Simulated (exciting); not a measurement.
# Energy of ScAl along an even scaling of the cell

System: ScAl (Pm-3m, 2 atoms in the cell).
Method: Kohn-Sham DFT of a periodic cell, PBEsol, all-electron LAPW+lo, shipped species files, no spin polarisation (exciting sodium).

The 6 runs differ only in the geometry, by an even scaling of the cell at fixed fractional positions. The structure derives from a Materials Project entry.

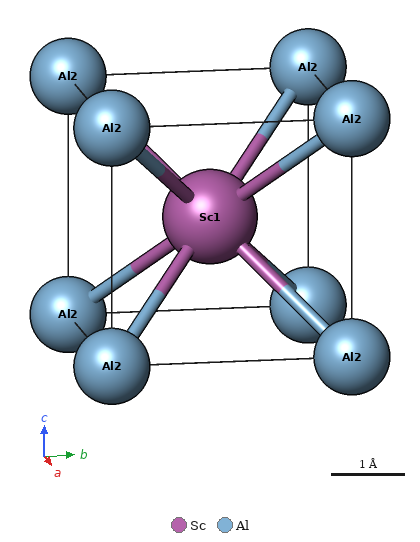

Figure 1. The structure of run 4 (ball-and-stick view of the cell of the calculation, seen slightly off an axis; atoms are numbered from 1 in the order of the input).

**Input of run 4**
```
<input>
  <title>ScAl</title>
  <structure speciespath="./" tshift="false">
    <crystal scale="1">
      <basevect>6.369036497715 0.000000000000 0.000000000000</basevect>
      <basevect>0.000000000000 6.369036497715 0.000000000000</basevect>
      <basevect>0.000000000000 0.000000000000 6.369036497715</basevect>
    </crystal>
    <species speciesfile="Sc.xml" rmt="2">
      <atom coord="0.500000000000 0.500000000000 0.500000000000"/>
    </species>
    <species speciesfile="Al.xml" rmt="2">
      <atom coord="0.000000000000 0.000000000000 0.000000000000"/>
    </species>
  </structure>
  <groundstate do="fromscratch" ngridk="8 8 8" rgkmax="9" gmaxvr="14" lmaxapw="10" lmaxmat="10" lmaxvr="8" xctype="GGA_PBE_SOL" stype="Fermi Dirac" swidth="0.00183747" nempty="14" ValenceRelativity="iora*" epsengy="1e-05" epspot="1e-05" maxscl="60" tforce="true" outputlevel="normal"/>
</input>
```

Command:
```bash
OMP_NUM_THREADS=1 exciting_smp
```

Run 3 has the same physical settings and fractional positions; its lattice vectors (Å) are:
```
   3.347728    0.000000    0.000000
   0.000000    3.347728    0.000000
   0.000000    0.000000    3.347728
```

**Results, with one run withheld**

```csv
run,volume per atom (Å³),"free energy per atom, from the lowest run given (meV)"
1,17.994,6.11
2,18.377,0.00
3,18.759,?
4,19.142,0.60
5,19.525,6.61
6,19.908,15.68
```

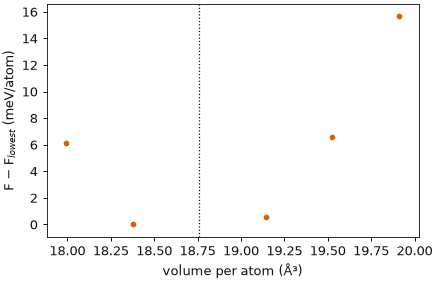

Figure 2. Free energy per atom of the runs given; the dotted line marks run 3.

Fit the runs given and predict run 3.

A cubic polynomial in V^(−2/3) (the Birch–Murnaghan form), fitted to the 5 runs given, misses them by at most 0.05 meV per atom. With x = V^(−2/3) − 0.14061 Å⁻², it reads F = −0.89584 − 1321.1 x + 5.3779e+05 x² + 7.6289e+05 x³ (meV per atom). At run 3 it gives −1.69 meV per atom, and the run itself gives −1.63. The fit has its minimum at 18.721 Å³ per atom, where V d²F/dV² gives 82.7 GPa: the bulk modulus at this level, since symmetry fixes the shape and the positions.

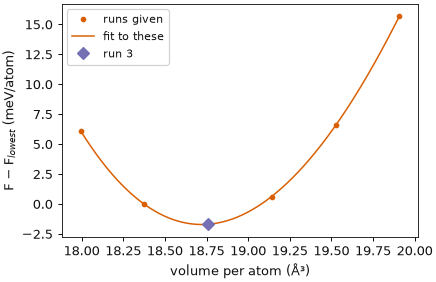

Figure 3. The fit and the withheld run.

**Some lines of the output (run 3)**
```
[...]
 Total energy                               :     -1005.71183309
 Fermi energy                               :         0.28728359
 DOS at Fermi energy (states/Ha/cell)       :        31.22215008
 Absolute change in total energy   (target) :  0.113275E-03  ( 0.100000E-04)
 Total energy                               :     -1005.71183219
 Fermi energy                               :         0.28728352
 DOS at Fermi energy (states/Ha/cell)       :        31.22214460
 Absolute change in total energy   (target) :  0.897756E-06  ( 0.100000E-04)
 Total energy                               :     -1005.71182645
 Fermi energy                               :         0.28728353
 DOS at Fermi energy (states/Ha/cell)       :        31.22214805
 Absolute change in total energy   (target) :  0.574360E-05  ( 0.100000E-04)
 Total energy                               :     -1005.71182765
 DOS at Fermi energy (states/Ha/cell)       :        31.22214935
```

Wall times with 2 atoms in the input: PBEsol equation of state (5 runs), 94 s to 2.2 min each; PBEsol single point, 1.8 min. They ran on one thread of Arm Neoverse V2. This isn't a like-for-like benchmark. The hosts were shared with other jobs.
